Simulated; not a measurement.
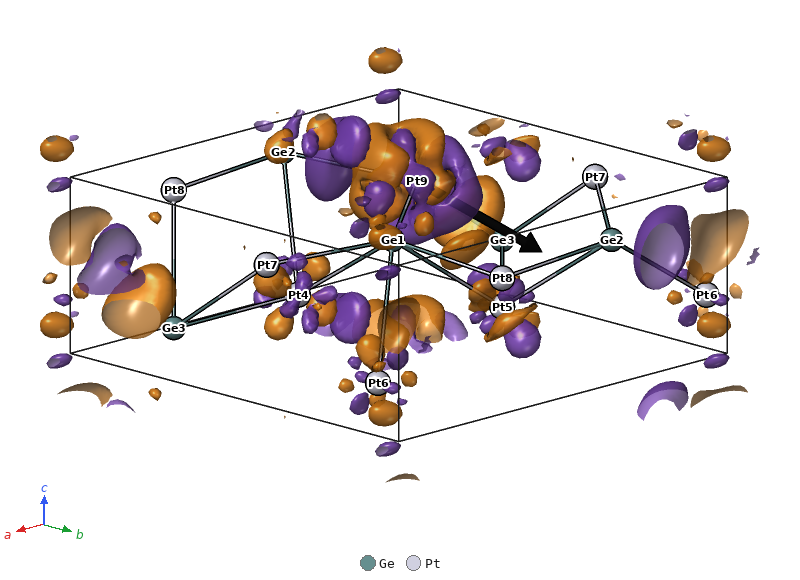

Figure. GePt2. Pt9 was moved by 0.15 Å roughly along [−1 1 −2] in the axes of the cell drawn (arrow, not to scale). Change of the density less the rigid motion of the neutral atom's own density: orange surfaces at +0.008 and purple ones at −0.008 e/Å³, in the cell of the calculation (origin moved) seen along [111].

Space group P-62m; the calculation finds a residual pressure of about 5 GPa at this fixed cell. The cell comes from a database of computed structures, not from a measurement.

Method: DFT PBE, scalar-relativistic, plane waves, PAW.

The plotted fields are those of the smooth pseudo-waves, so they aren't physical inside the PAW spheres.

```
CELL_PARAMETERS angstrom
6.74399 0.00000 0.00000
-3.37199 5.84046 0.00000
0.00000 0.00000 3.54096
ATOMIC_POSITIONS crystal
Ge 0.66667 0.33333 0.00000
Ge 0.33333 0.66667 0.00000
Ge 0.00000 0.00000 0.50000
Pt 0.62181 0.00000 0.50000
Pt 0.37819 0.37819 0.50000
Pt 0.00000 0.62181 0.50000
Pt 0.00000 0.28307 0.00000
Pt 0.71693 0.71693 0.00000
Pt 0.27459 0.01371 0.97926
```

Q: How do the electrons respond beyond following the atom?

A: About 0.18 e is rearranged in the cell. Outside the cores the largest gain lies at the edge of the masked core of Pt, and the largest loss lies there too, on other sides.

Q: What restoring force does the calculation give for this move?

A: The force on it changes by 1.51 eV/Å along the move, against it: a stiffness of about 10 eV/Å² for this sublattice shift.

Time and hardware: of two timed runs behind this (inputs of 9 atoms), the shorter took 2.1 min of wall time and the longer 4.4 min, on 2 threads of Arm Neoverse N1. Launch command: `dft run input.yaml --threads 2 --pin off --max-ram 4096MiB --backend cpu --events-out ev --progress --plain --runs-dir out`. The hosts were shared with other jobs. The program was a development build.
